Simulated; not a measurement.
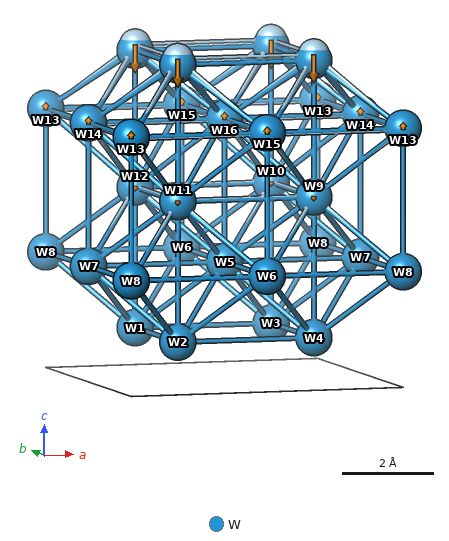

A constrained relaxation of a slab of composition W (cut from the Im-3m phase). The starting structure is drawn faded, the final one solid; orange arrows show the displacements, magnified 5 times.

Style: ball-and-stick. Shown: the cell of the calculation, outlined in the plane, without the vacuum, slightly off an axis.

Case: clean slab, lower planes held. The slab is the (1 0 0) face of W. 8 atoms are held fixed.

The calculation used DFT PBE+D3(BJ), scalar-relativistic, plane waves, PAW. (plane-wave cutoff 420 eV; k-point mesh 3 × 3 × 1; occupations gaussian; smearing width 0.1 eV; no spin polarisation; dipole correction; atoms relaxed in a fixed cell; force threshold 0.03 eV/Å; at most 70 steps)

Q: What did the optimiser do to the structure, and how much energy did it gain?

A: Over 3 accepted moves (5 points after the start) the energy falls by 0.486 eV per cell of the calculation. Largest force component left free by the constraints: 1.5 eV/Å at the start, 0.0043 eV/Å at the end. The line search rejected the trial step at point 1 of the run, counted from 0. 1 step only repeated the SCF at the same geometry. The largest moves, 0.13 Å, are those of W atoms. The lattice vectors keep their values. Among the contacts that change: W–W 3.159 → 3.052 Å, W–W 2.736 → 2.640 Å, W–W 3.159 → 3.198 Å, W–W 2.736 → 2.774 Å.

Run time: a run of the PBE+D3(BJ) relaxation behind this (20 atoms in its input) took 74 s of wall time on 4 threads of Intel Xeon Platinum 8259CL (Skylake/Cascade Lake), with a peak memory of 2.1 GiB. Launch command: `dft run input.yaml --threads 4 --pin off --max-ram 10240MiB --backend cpu --events-out ev --progress --plain --runs-dir out`. The host was shared, and the program was a development build.
